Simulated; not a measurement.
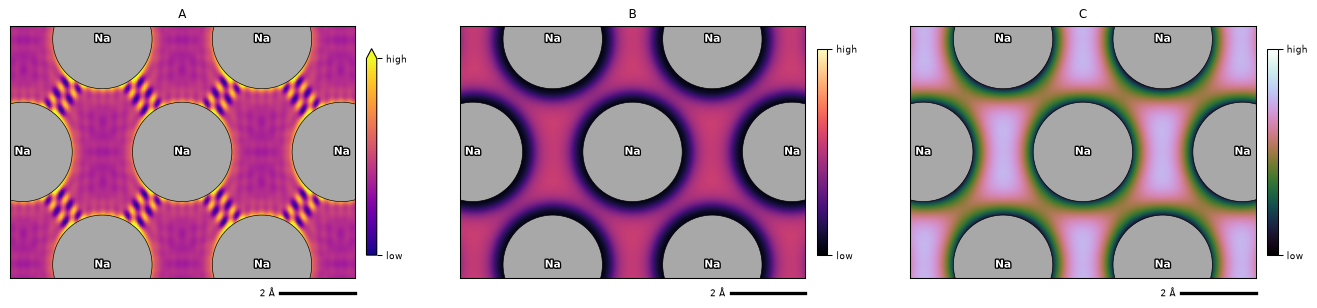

Na: 3 fields on the (110) plane of the conventional cell, with unlabelled colour scales. Grey discs cover the atomic cores.

Space group Im-3m.

Theory: Kohn-Sham DFT of a periodic cell, revPBE, built-in PAW.

**Which field does each panel show? The fields are: electron localisation function, electrostatic potential energy of an electron and valence pseudo-density.**

Panel A: valence pseudo-density. Panel B: electron localisation function. Panel C: electrostatic potential energy of an electron (low next to the atoms, rising into the space between them). From the grid: Na–Na (3.71 Å): ρ is about 0.03 e/Å³ halfway; the ELF is about 0.40 at the midpoint.

The revPBE band structure behind this took 0.78 s on 2 threads of Arm Neoverse V2, with a peak memory of 0.26 GiB. The host was shared, so the time is rough. The program was a development build.
